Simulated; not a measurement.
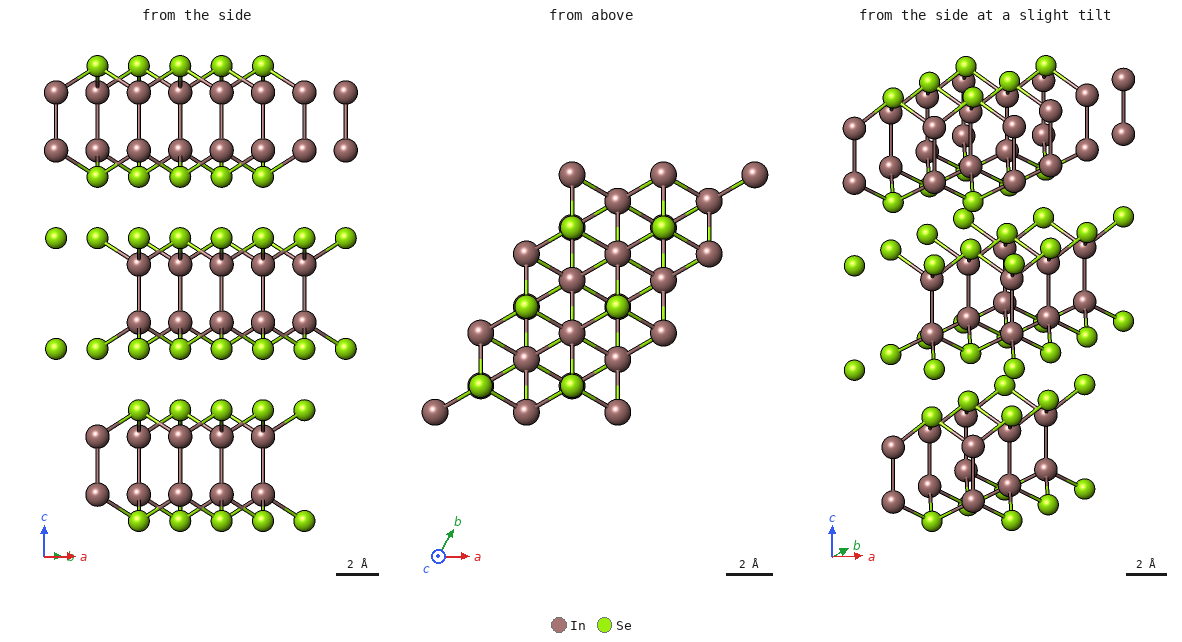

A ball-and-stick picture of a periodic slab, seen from the side, from above and from the side at a slight tilt. The surface normal points up in side views; the vacuum is left out. 2×3 cells are drawn in the plane, with atoms at the edges repeated.

The cell holds 6 In, 6 Se.

Q: What do the upper and lower surfaces expose?

A: The top face ends in Se, the bottom face in Se. The two faces are alike.

Q: How far does the slab extend along the normal?

A: About 22 Å from the lowest to the highest atom.

Q: Count the planes and say what each contains, starting at the top.

A: Twelve planes: Se / In / In / Se / Se / In / In / Se / Se / In / In / Se.

Its origin is an entry, possibly a prediction, of the Crystallography Open Database. The crystal was then opened or pressed together across a cut. It went into a calculation with the program.

Cost: the r2SCAN single point behind this (12 atoms in its input) took 2.3 min on 2 threads of Intel Xeon at 2.5 GHz (Skylake/Cascade Lake), with a peak memory of 1.8 GiB. The host was shared, so the time is rough. The program was a development build.
